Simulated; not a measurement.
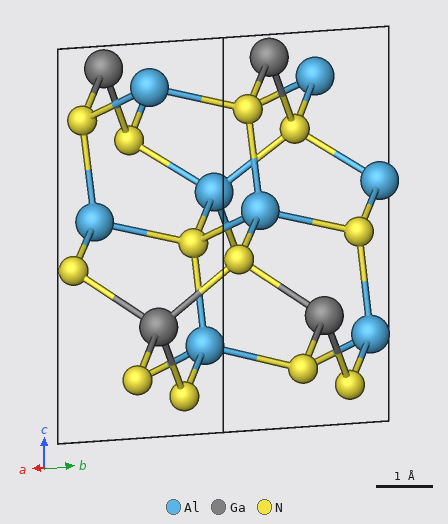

A ball-and-stick picture of a crystal structure, seen along [110]. The box is the conventional unit cell; atoms on or close to its faces, edges and corners are drawn wherever they repeat.

Lattice: a = 11.44 Å, b = 3.12 Å, c = 7.39 Å, α = 90.00°, β = 104.80°, γ = 90.00°.

Contacts drawn as bonds: Al–N up to 2.38 Å, Ga–N up to 2.45 Å (cut-off distances).

The composition is Al$_{2}$GaN$_{3}$.

Question: To which lattice type does it belong?

Answer: Base-centred monoclinic.

Question: What are the neighbours of Ga?

Answer: Four N in a tetrahedral arrangement at about 1.9 Å.

Question: Which atoms are bonded to Al?

Answer: Each Al has four N in a tetrahedral arrangement at about 1.9 Å.

Question: In how many dimensions do the bonds extend?

Answer: The bonds build a three-dimensional framework.

Origin of the cell: a structure listed in the Materials Project. It was relaxed with DFT r2SCAN, scalar-relativistic, plane waves, PAW under a constraint or pressure on the cell, so some stress remains.

Cost: the run behind this (12 atoms in its input) needed 4.7 min of wall time on 2 threads of Intel Xeon at 2.5 GHz (Skylake/Cascade Lake), with a peak memory of 1.1 GiB. The host was shared with other jobs. The program was a development build.
